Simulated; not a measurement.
TiH$_{2}$: several calculations on one system

### Relaxation

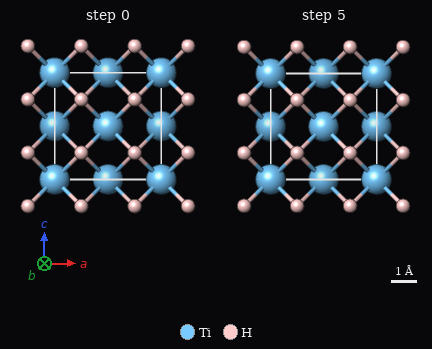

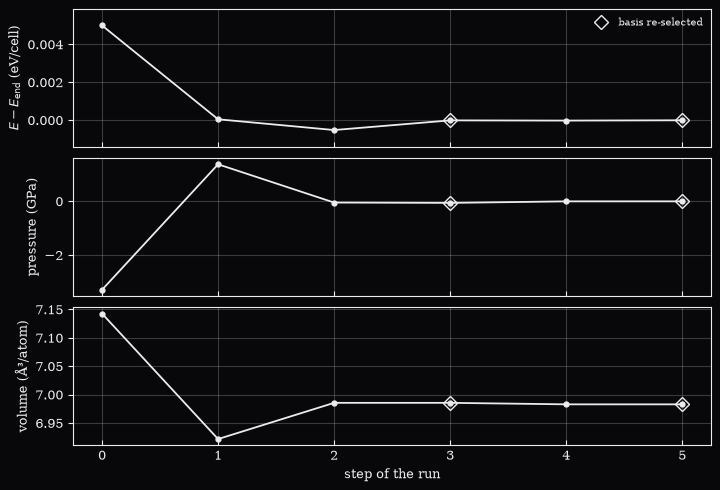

First and last geometry of a relaxation of crystalline TiH2 (set up in Fm-3m), with the history of the run. Style: ball-and-stick. Shown: the conventional cell (4 times the calculation's cell), along the b axis. Lengths and directions refer to the drawn axes.

The calculation used DFT PBEsol, scalar-relativistic, plane waves, PAW. (plane-wave cutoff 420 eV; k-point mesh 16 × 16 × 16; occupations gaussian; smearing width 0.1 eV; no spin polarisation; cell and atoms relaxed; force threshold 0.005 eV/Å; at most 80 steps)

**Read the history and describe the run.**

It converged. After 3 accepted moves (5 points after the start) the energy has fallen by 5.0 meV per cell of the calculation. All forces vanish by symmetry, so only the cell relaxes. The pressure goes from −3.28 to 0.00 GPa. At 2 points the geometry stayed and the basis and grid were re-selected for the new cell (energy shift of 0.5 meV per cell of the calculation at most each time). No atom moves by more than 0.005 Å relative to the cell. Cell: a = b = c 4.409 → 4.376 Å (−0.8 %). Volume −2.2 %. Near-neighbour distances that change, for instance: Ti–Ti 3.118 → 3.094 Å, H–Ti 1.909 → 1.895 Å. The space group stays Fm-3m (No. 225).

| step | E − E(0), meV/atom | pressure, GPa | volume, Å³/atom | note |
| --- | --- | --- | --- | --- |
| 0 | 0.00 | -3.28 | 7.143 |  |
| 1 | -1.65 | 1.38 | 6.922 |  |
| 2 | -1.84 | -0.05 | 6.986 |  |
| 3 | -1.67 | -0.06 | 6.986 | same geometry, new basis |
| 4 | -1.67 | 0.00 | 6.983 |  |
| 5 | -1.67 | 0.00 | 6.983 | same geometry, new basis |

### Relaxation

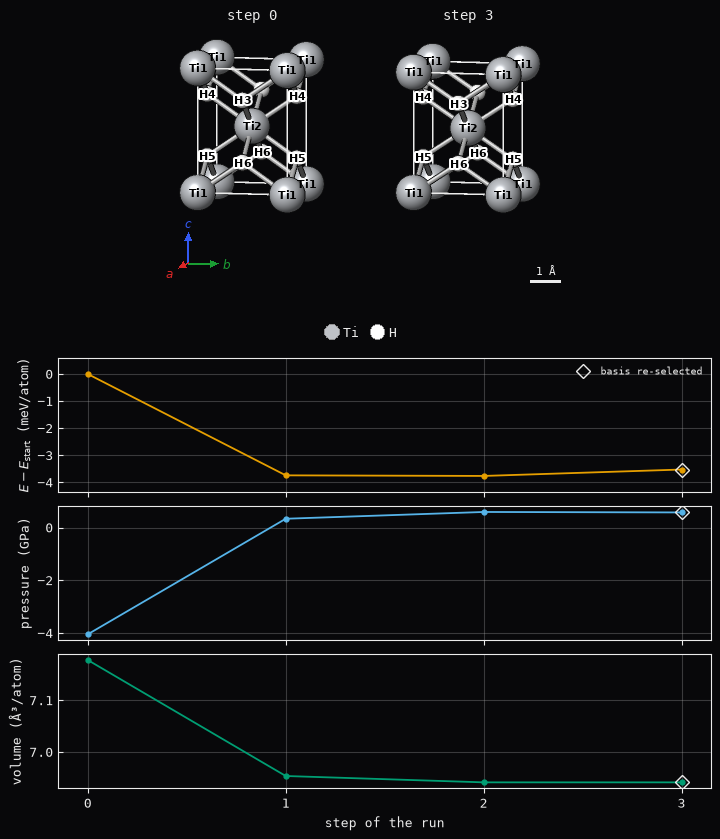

First and last geometry of a relaxation of crystalline TiH2 (set up in I4/mmm), with the history of the run. A ball-and-stick model of the cell of the calculation, seen slightly off an axis.

Case: biaxial strain in the a-b plane of +2.0 %; c and atoms relaxed.

All numbers below come from DFT PBEsol, scalar-relativistic, plane waves, PAW. Settings: plane-wave cutoff 420 eV; k-point mesh 12 × 12 × 8; occupations gaussian; smearing width 0.1 eV; no spin polarisation; cell relaxed at fixed a, b, gamma; force threshold 0.008 eV/Å; at most 40 steps.

> What do the curves and the structures tell?

It converged. No atom moves by more than 0.005 Å relative to the cell. The drawn cell changes as follows: a = b unchanged at 3.156 Å, c 4.323 → 4.181 Å (−3.3 %); the volume changes by −3.3 %. Among the contacts that change: Ti1–Ti2 3.107 → 3.058 Å, Ti1–H3 1.913 → 1.893 Å. Over 2 accepted moves (3 points after the start) the energy falls by 3.5 meV per atom. All forces vanish by symmetry, so only the cell relaxes. Pressure: −4.04 GPa at the start and 0.57 GPa at the end. At 1 point the geometry stayed and the basis and grid were re-selected for the new cell (energy shift of 0.2 meV per atom at most each time). The run took of the order of 19 core-seconds on a shared host.

### Series

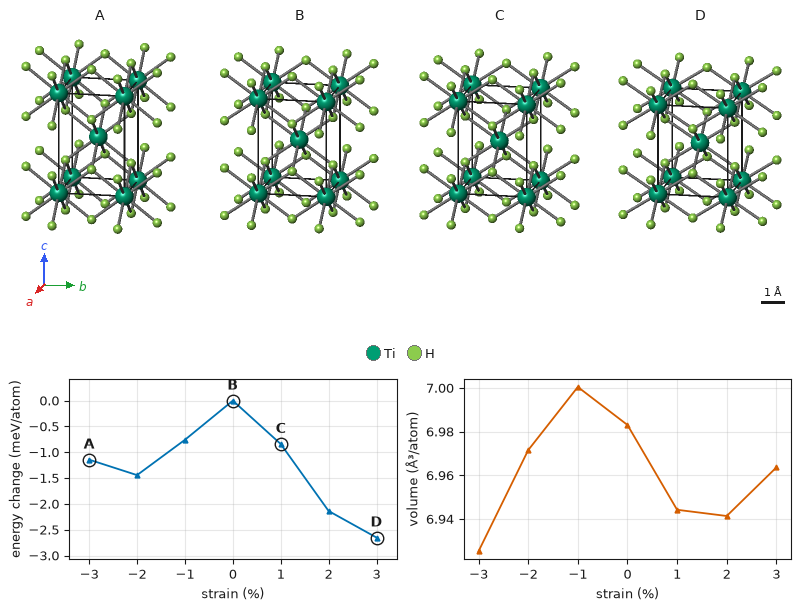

Members of a series of calculations on crystalline TiH₂ (set up in Fm-3m), marked on the first curve. Style: ball-and-stick. Shown: the cell of the calculation, slightly off an axis.

These are results of an electronic-structure code, DFT PBEsol, scalar-relativistic, plane waves, PAW, not measurements. Settings: plane-wave cutoff 420 eV; k-point mesh 12 × 12 × 8; occupations gaussian; smearing width 0.1 eV; no spin polarisation.

Q: Which kind of strain is it, and how does the structure respond?

A: Biaxial strain in the a–b plane, c and atoms relaxed. A (strain −3.0 %): energy change −1.1 meV/atom, volume 6.93 Å³ per atom. B (strain 0.0 %): energy change 0.0 meV/atom, volume 6.98 Å³ per atom. C (strain 1.0 %): energy change −0.8 meV/atom, volume 6.94 Å³ per atom. D (strain 3.0 %): energy change −2.7 meV/atom, volume 6.96 Å³ per atom. The rest compares A with D. The drawn cell changes as follows: a = b 3.001 → 3.187 Å (+6.2 %), c 4.612 → 4.113 Å (−10.8 %); the volume changes by +0.6 %. 
